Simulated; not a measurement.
# Geometry relaxation of In16O23 (charge +1) (part 1 of 4)

- system: In16O23 (defect cell, 39 atoms in the cell, total charge +1)
- method: DFT PBEsol, scalar-relativistic, plane waves, PAW, spin-polarised

The structure derives from a Materials Project entry. It belongs to a series of runs on one base structure; here: V_O, charge +1, atoms relaxed at the host's cell.

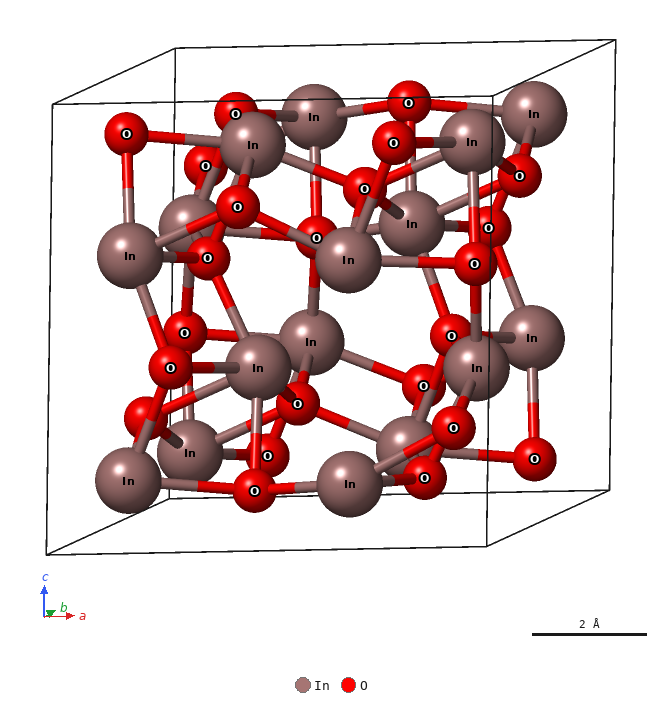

Fig. 1: The structure as given in the input (ball-and-stick view of the cell of the calculation, seen slightly off an axis). An atom can appear more than once, as a periodic image. Near neighbours in the periodic cell (some may lie outside the picture): In has 6 O at 2.12 to 2.29 Å; In has 5 O at 2.07 to 2.37 Å; O has 4 In at 2.07 to 2.37 Å.

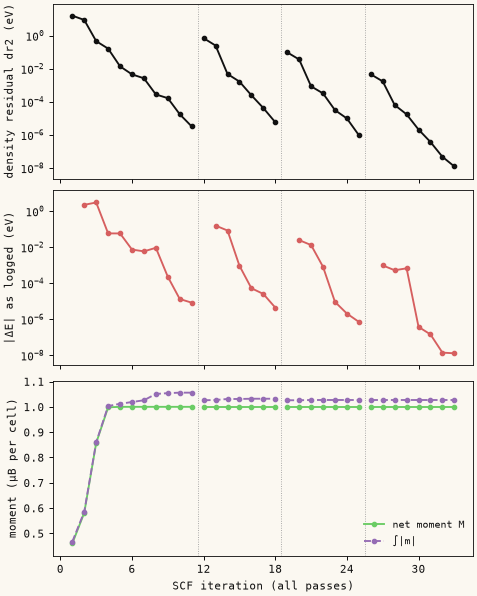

Fig. 2: Convergence of the self-consistent field: density residual dr2, size of the energy change and magnetic moment against the SCF iteration. The dotted lines part the SCF passes of the relaxation: geometry steps, rejected trials and re-solves on a re-selected basis. The passes take 11, 7, 7 and 8 iterations. The net moment goes from 0.5 to 1.0 μB per cell.

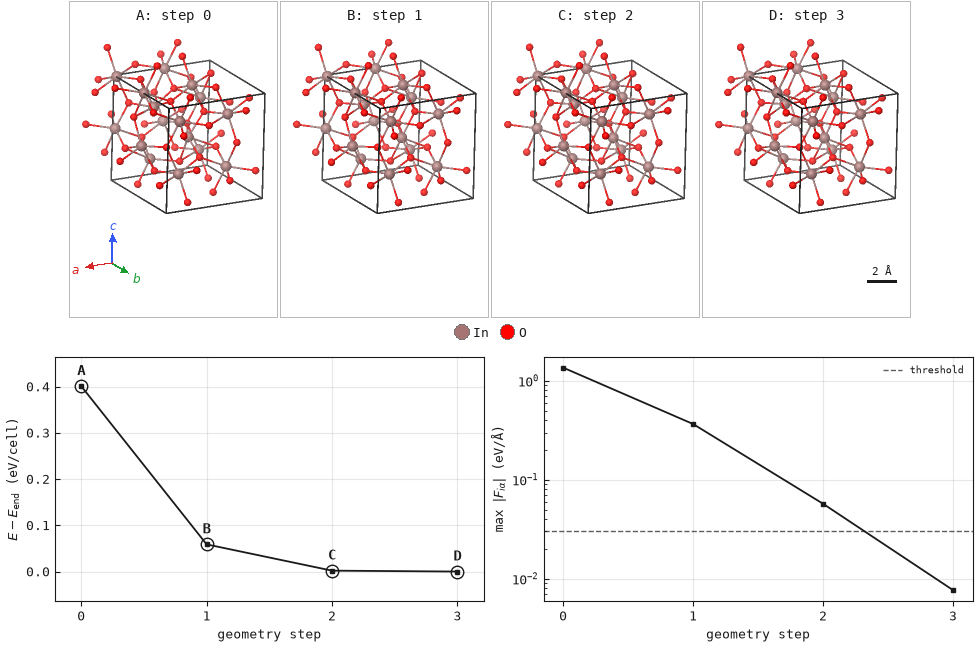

Fig. 3: Frames of the relaxation (ball-and-stick view of the cell of the calculation (origin shifted), with bonded neighbours outside it, seen at an oblique angle) above the curves, on which the letters mark them (the first geometry is step 0 here and step 1 in the log).

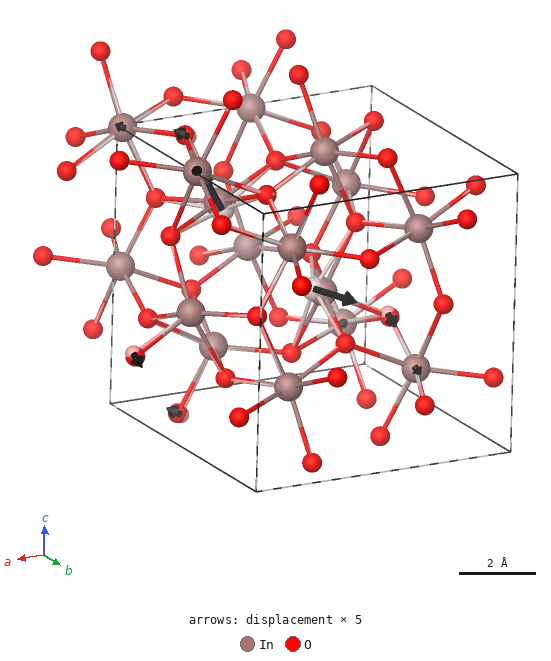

Fig. 4: Start (faint) and end (solid) with the displacements as black arrows, magnified 5 times (ball-and-stick view of the cell of the calculation (origin shifted), with bonded neighbours outside it, seen at an oblique angle). In9 moves most: 0.26 Å. By element the largest moves are In 0.26 Å, O 0.10 Å. The lattice vectors keep their values. Among the contacts that change: In9–O34 2.365 → 2.191 Å, In15–O39 2.349 → 2.191 Å, In15–O21 2.178 → 2.119 Å, In9–O37 2.287 → 2.233 Å. Among the angles that change: O24–In9–O37 151.9° → 162.7°, O21–In15–O32 152.6° → 162.7°, O20–In9–O34 85.1° → 93.6°. The energy falls by 0.401 eV per cell of the calculation in 3 geometry steps. Largest force component: 1.4 eV/Å at the start, 0.0077 eV/Å at the end. (Atoms are counted from 1 in the order of the input.)

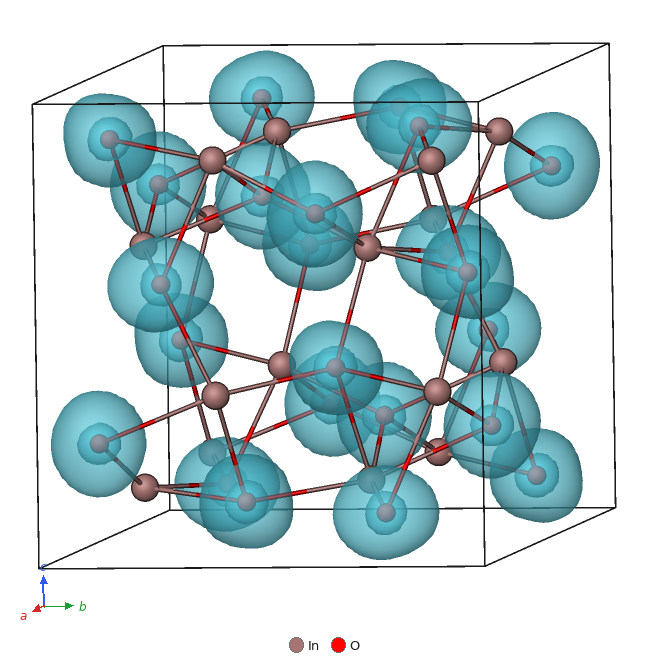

Fig. 5: Isosurface of the electron localisation function at 0.7 (cyan), seen slightly off an axis. Core shells and regions of very low density are left out. Sticks mark near contacts. The outline is the calculation cell. Values along some short contacts: In–O (2.08 Å): the ELF is about 0.15 at the midpoint. In–O (2.12 Å): the ELF is about 0.20 at the midpoint. The fields are those of the smooth PAW valence density.

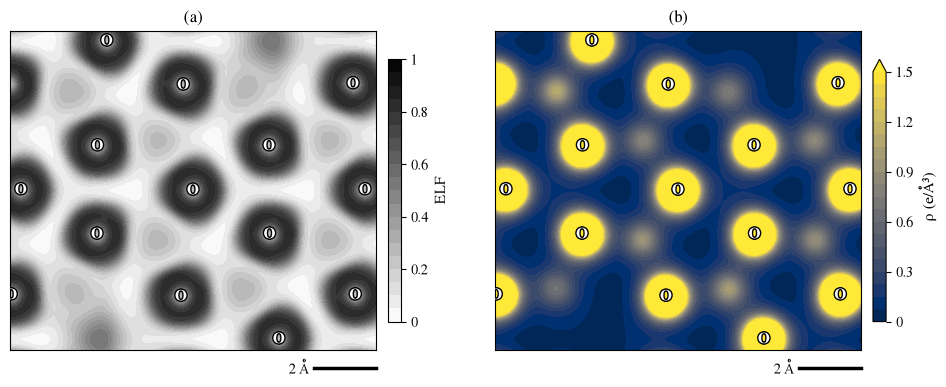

Fig. 6: (a) electron localisation function; (b) valence charge density (pseudo) on the (111) plane of the calculation cell. Away from the nuclei the density in this plane falls to 0.04 e/Å³ at its lowest.

These pictures come from the run below.

The input:
```yaml
crystal:
  lattice:
    - [-5.5124373969, -3.182607215, 4.8456980282]
    - [5.5124373969, -3.182607215, 4.8456980282]
    - [0.0, 6.36521443, 4.8456980282]
  atoms:
    - { symbol: In, position: [0.6417089262, 0.6437391511, 0.6426546747] }
    - { symbol: In, position: [0.1415892166, 0.1427523145, 0.6437637547] }
    - { symbol: In, position: [0.1456341909, 0.6414468543, 0.1441424065] }
    - { symbol: In, position: [0.6490427473, 0.1371127234, 0.1279591034], spin: 0.25 }
    - { symbol: In, position: [0.8561700002, 0.8583184865, 0.8546557613] }
    - { symbol: In, position: [0.3565759356, 0.357041853, 0.8587274429] }
    - { symbol: In, position: [0.357636058, 0.8560465984, 0.3585597708] }
    - { symbol: In, position: [0.871464122, 0.3607850608, 0.353438466], spin: 0.25 }
    - { symbol: In, position: [0.3790522157, 0.3482705705, 0.3647620148], spin: 0.25 }
    - { symbol: In, position: [0.857890891, 0.8573168526, 0.3575266424] }
    - { symbol: In, position: [0.8555672489, 0.3571880933, 0.8556908568] }
    - { symbol: In, position: [0.3569398813, 0.8579568045, 0.8577899867] }
    - { symbol: In, position: [0.1445918422, 0.1425944762, 0.1447616144] }
    - { symbol: In, position: [0.6427659452, 0.6424484021, 0.1423810925] }
    - { symbol: In, position: [0.635109958, 0.1520660726, 0.6237608493], spin: 0.25 }
    - { symbol: In, position: [0.1425270428, 0.6418245471, 0.6433330899] }
    - { symbol: O, position: [0.1011717872, 0.7486338299, 0.3982000404] }
    - { symbol: O, position: [0.0996600344, 0.2499000747, 0.9006559478] }
    - { symbol: O, position: [0.6020830831, 0.7511425939, 0.8991139324] }
    - { symbol: O, position: [0.2484623941, 0.3969232152, 0.6040161609] }
    - { symbol: O, position: [0.7467172811, 0.8999281983, 0.5995226811] }
    - { symbol: O, position: [0.7482722664, 0.3936437908, 0.1082057239] }
    - { symbol: O, position: [0.2504153061, 0.8974937124, 0.1035616606] }
    - { symbol: O, position: [0.400747386, 0.5998481542, 0.2535471784] }
    - { symbol: O, position: [0.8920917044, 0.1061070163, 0.2520031631] }
    - { symbol: O, position: [0.8967323482, 0.6022951263, 0.7498199276] }
    - { symbol: O, position: [0.396328802, 0.1028554608, 0.7518684639] }
    - { symbol: O, position: [0.3972151877, 0.749914712, 0.6030644981] }
    - { symbol: O, position: [0.8961056245, 0.2519312577, 0.5978194528] }
    - { symbol: O, position: [0.8983239098, 0.7498803666, 0.1019685515] }
    - { symbol: O, position: [0.4024589906, 0.2478743272, 0.1042164127] }
    - { symbol: O, position: [0.6015027987, 0.3998735028, 0.7513253617] }
    - { symbol: O, position: [0.1013040384, 0.8976542759, 0.7495848115] }
    - { symbol: O, position: [0.1124441807, 0.3962292043, 0.2514726099] }
    - { symbol: O, position: [0.6027281953, 0.9009345565, 0.2512633252] }
    - { symbol: O, position: [0.748947659, 0.5988021771, 0.3975497964] }
    - { symbol: O, position: [0.2489600492, 0.0998977737, 0.3988288773] }
    - { symbol: O, position: [0.2507023991, 0.602145598, 0.8989851575] }
    - { symbol: O, position: [0.7488589416, 0.1035511907, 0.8877986225] }
  host:
    lattice:
      - [2.7562186985, 1.5913036075, 4.8456980282]
      - [-2.7562186985, 1.5913036075, 4.8456980282]
      - [0.0, -3.182607215, 4.8456980282]
    atoms:
      - { symbol: In, position: [0.642552798, 0.642552798, 0.642552798] }
      - { symbol: In, position: [0.857447202, 0.857447202, 0.857447202] }
      - { symbol: In, position: [0.357447202, 0.357447202, 0.357447202] }
      - { symbol: In, position: [0.142552798, 0.142552798, 0.142552798] }
      - { symbol: O, position: [0.0458555564, 0.75, 0.4541444436] }
      - { symbol: O, position: [0.75, 0.4541444436, 0.0458555564] }
      - { symbol: O, position: [0.4541444436, 0.0458555564, 0.75] }
      - { symbol: O, position: [0.9541444436, 0.25, 0.5458555564] }
      - { symbol: O, position: [0.5458555564, 0.9541444436, 0.25] }
      - { symbol: O, position: [0.25, 0.5458555564, 0.9541444436] }
total_charge: 1
basis:
  ecutwfc: 420
  xc_grid: 2
kpoints:
  mp_grid: { grid: [2, 2, 2], shift: [0.5, 0.5, 0.5] }
hamiltonian:
  xc: pbesol
scf:
  occupations: { method: gaussian, width: 0.02 }
  lower_state_search: "off"
output:
  forces: true
  stress: false
  eigenvalues: true
  populations: true
  charged_corrections:
    defect_position: [0.60207222, 0.25, 0.39792778]
    epsilon: [[12.1909, 0.0, 0.0], [0.0, 12.1909, 0.0], [0.0, 0.0, 15.1836]]
  write_density: true
  write_potential: true
  elf: true
  volumetric_format: npy
magnetization:
  spin_polarized: true
relax:
  adjacent_minimum: "off"
  f_tol: 0.03
  max_steps: 40
```

Command:
```bash
dft run input.yaml --threads 8 --pin off --max-ram 16384MiB --backend cpu --events-out ev --progress --plain --runs-dir out
```

The program's output:
```
Engine: dft, aarch64-unknown-linux-gnu
Pseudopotentials: kind: paw
Pseudopotential: In, paw, valence charge 13, recommended cutoff 420 eV (normal), In.paw
Pseudopotential: O, paw, valence charge 6, recommended cutoff 420 eV (normal), O.paw
Functional definition: PBEsol
  exchange = pbesol_x
  correlation = pbesol_c
Crystal: 39 atoms, lattice volume = 510.075 Å³
Basis set: ecut = 420 eV, 10049 PW (Γ), exchange–correlation on 108×108×108 points (8 copies of the dense FFT grid, shifted against one another)
Bands: 212, of which v1, the nominal top of the filled ones, is band 173 counted from 1 (172 counted from 0)
Symmetry: 1 space group operations
Space group: P1 (ITA 1), of the structure as read, at distance tolerance 8.0e-5 Å
Magnetic group: BNS 1.1 (UNI 1), of the structure as read, at distance tolerance 8.0e-5 Å
k-points: 4 of 8 (time reversal used)
Non-local potential: In, projectors of the file, l = 0: 2, l = 1: 2, l = 2: 2, l = 3: 2
Non-local potential: O, projectors of the file, l = 0: 2, l = 1: 2, l = 2: 1
PAW form: soft (Blöchl's): semilocal exchange-correlation on the pseudo side does not see the compensation charge
PAW frozen core: In, regenerated for the run's functional, and the local potential with it (the file was generated under x = pbe(κ = 0.804, μ = 0.2195149727645171), c = pbe(β = 0.06672455060314922))
PAW frozen core: O, regenerated for the run's functional, and the local potential with it (the file was generated under x = pbe(κ = 0.804, μ = 0.2195149727645171), c = pbe(β = 0.06672455060314922))
PAW one-centre angular grid: In, 590 points (default); XC on 64 Gauss nodes
PAW one-centre angular grid: O, 110 points (default); XC on 64 Gauss nodes
Initial density: superposition of atomic densities (chi_scale 0.1, normalization cell, long waves kept (reshape's long-wave potential 0.27 eV rms))
Starting moments: Σ|m| = 1 μB on 4 of 39 sites
Initial wavefunctions: pseudopotential atomic-orbital guess
Functional: x = pbesol(κ = 0.804, μ = 0.12345679012345678), c = pbesol(β = 0.046)
SCF iter   1: F=—  HF=-101323.368655 eV  |F-HF|=—  |Δ(HF+E_count)|=         —  Δρ=3.74e-2 (↑3.34e-2 ↓3.74e-2)  dr2=1.62e1  dr2_m=1.51e-1  M=0.460 μB ∫|m|=0.467 μB  β_m=0.30  ethr=3.10e-3  ⟨swp⟩=6.0  Hψ=6277  notcnv=0  defer=4
preconditioner: auto → Kerker (q_TF=auto, 2.556 Å⁻¹)  [metal: Δε(μ)=0.024 eV  Ē_g=16.523 eV  σ=0.020 eV  W_gap=0.50  n_scr=152 (ndim 8)  ℏωp=30.5 eV  f_vac=0.000  D(μ)=21.85/eV (n_scr^D=190)]
spin=Collinear: Kerker preconditioning applied to the charge; magnetization (m = ρ↑ − ρ↓) channel mixes plain (no charge-response kernel on spin).
SCF iter   2: F=—  HF=-101321.102690 eV  |F-HF|=—  |Δ(HF+E_count)|=    2.27e0  Δρ=2.67e-2 (↑2.40e-2 ↓2.67e-2)  dr2=8.90e0  dr2_m=7.82e-2  M=0.581 μB ∫|m|=0.585 μB  β_m=0.30  ethr=3.10e-3  ⟨swp⟩=2.0  Hψ=1988  notcnv=0  defer=210
preconditioner: auto → Resta (q_TF=auto, 2.556 Å⁻¹)  ε∞=4.5  [insulator: Δε(μ)=0.059 eV  Ē_g=16.368 eV  σ=0.020 eV  W_gap=0.63  n_scr=152 (ndim 8)  ℏωp=30.5 eV  f_vac=0.000  D(μ)=20.78/eV (n_scr^D=172)  ε∞_Penn≈4.5]
spin=Collinear: Resta preconditioning applied to the charge; magnetization (m = ρ↑ − ρ↓) channel mixes plain (no charge-response kernel on spin).
SCF iter   3: F=—  HF=-101318.045926 eV  |F-HF|=—  |Δ(HF+E_count)|=    3.06e0  Δρ=6.26e-3 (↑6.26e-3 ↓5.58e-3)  dr2=4.67e-1  dr2_m=4.96e-2  M=0.857 μB ∫|m|=0.860 μB  β_m=0.30  ethr=2.58e-3  ⟨swp⟩=2.0  Hψ=2656  notcnv=0  defer=272
SCF iter   4: F=—  HF=-101318.104880 eV  |F-HF|=—  |Δ(HF+E_count)|=   5.90e-2  Δρ=3.89e-3 (↑3.89e-3 ↓3.74e-3)  dr2=1.65e-1  dr2_m=3.23e-2  M=0.998 μB ∫|m|=1.003 μB  β_m=0.30  ethr=1.35e-4  ⟨swp⟩=2.0  Hψ=1594  notcnv=0  defer=276
SCF iter   5: F=—  HF=-101318.163531 eV  |F-HF|=—  |Δ(HF+E_count)|=   5.87e-2  Δρ=2.13e-3 (↑2.12e-3 ↓2.13e-3)  dr2=1.40e-2  dr2_m=1.74e-2  M=1.000 μB ∫|m|=1.012 μB  β_m=0.30  ethr=4.78e-5  ⟨swp⟩=2.9  Hψ=2024  notcnv=0  defer=276
SCF iter   6: F=—  HF=-101318.170993 eV  |F-HF|=—  |Δ(HF+E_count)|=   7.46e-3  Δρ=1.56e-3 (↑1.56e-3 ↓1.48e-3)  dr2=4.59e-3  dr2_m=9.39e-3  M=1.000 μB ∫|m|=1.019 μB  β_m=0.30  ethr=4.07e-6  ⟨swp⟩=2.0  Hψ=2607  notcnv=0  defer=276
Mixer restart at iter 6: flushing history
spin-set hold released at iteration 6 (site moments contracting): the magnetisation degrees of freedom join the quasi-Newton model from the next iteration; the mixer history was flushed
SCF iter   7: F=—  HF=-101318.176941 eV  |F-HF|=—  |Δ(HF+E_count)|=   5.95e-3  Δρ=1.15e-3 (↑1.15e-3 ↓1.09e-3)  dr2=2.66e-3  dr2_m=5.10e-3  M=1.000 μB ∫|m|=1.026 μB  β_m=0.65  ethr=1.33e-6  ⟨swp⟩=2.0  Hψ=2460  notcnv=0  defer=276
SCF iter   8: F=—  HF=-101318.186294 eV  |F-HF|=—  |Δ(HF+E_count)|=   9.35e-3  Δρ=1.49e-4 (↑1.49e-4 ↓1.28e-4)  dr2=2.81e-4  dr2_m=3.98e-5  M=1.000 μB ∫|m|=1.051 μB  β_m=0.73  ethr=7.71e-7  ⟨swp⟩=3.0  Hψ=2848  notcnv=0  defer=276
SCF iter   9: F=—  HF=-101318.186525 eV  |F-HF|=—  |Δ(HF+E_count)|=   2.31e-4  Δρ=1.04e-4 (↑8.25e-5 ↓1.04e-4)  dr2=1.68e-4  dr2_m=3.54e-6  M=1.000 μB ∫|m|=1.054 μB  β_m=0.69  ethr=8.15e-8  ⟨swp⟩=2.0  Hψ=2910  notcnv=0  defer=276
iter 10 did not close the SCF: its close was put off for a magnetic moment that had not settled (scf_convergence_deferred on its scf_iter line)
SCF iter  10: F=-101318.186542 eV  HF=-101318.186538 eV  |F-HF|=3.37e-6  |Δ(HF+E_count)|=   1.35e-5  Δρ=2.82e-5 (↑2.82e-5 ↓2.55e-5)  dr2=1.79e-5  dr2_m=6.33e-7  M=1.000 μB ∫|m|=1.056 μB  β_m=0.81  ethr=6.52e-9  ⟨swp⟩=14.9  Hψ=16732  notcnv=0
SCF iter  11: F=-101318.186545 eV  HF=-101318.186547 eV  |F-HF|=1.70e-6  |Δ(HF+E_count)|=   8.45e-6  Δρ=1.40e-5 (↑1.25e-5 ↓1.40e-5)  dr2=3.28e-6  dr2_m=6.69e-8  M=1.000 μB ∫|m|=1.056 μB  ethr=5.17e-9  ⟨swp⟩=8.5  Hψ=12187  notcnv=0
SCF 1 converged in 11 iterations: F = -101318.186545 eV  dr2 = 3.28e-6
  greatest PAW one-centre occupation: 0.990 electrons in one spin orbital (limit 2), on the In atom at site 4 (counted from 0), in its partial waves of l = 2
relax step   1: F+E_penalty+E_count = -101318.18654501 eV  Δ(F+E_penalty+E_count) = +0.000e0 eV  max|allowed force component| = 1.358e0 eV/Å  Δτ_max = 0.0000 Å  (11 SCF iters, dr2 threshold 2.25e-5 eV, accepted)
Initial density: handed on by an earlier stage of this run
Starting moments: Σ|m| = 1 μB on 4 of 39 sites; this step starts from the density that it was given
Initial wavefunctions: those handed on with the density
iter 1 solved again at ethr=2.05e-4 eV; its pass at ethr=3.10e-3 eV (dr2=7.06e-1 eV) is discarded
```

Timing: the PBEsol relaxation behind this (39 atoms in its input) took 2.5 min (wall time) on 8 threads of Arm Neoverse V1, with a peak memory of 3.9 GiB. The machine was shared, so the time is rough. The program was a development build.
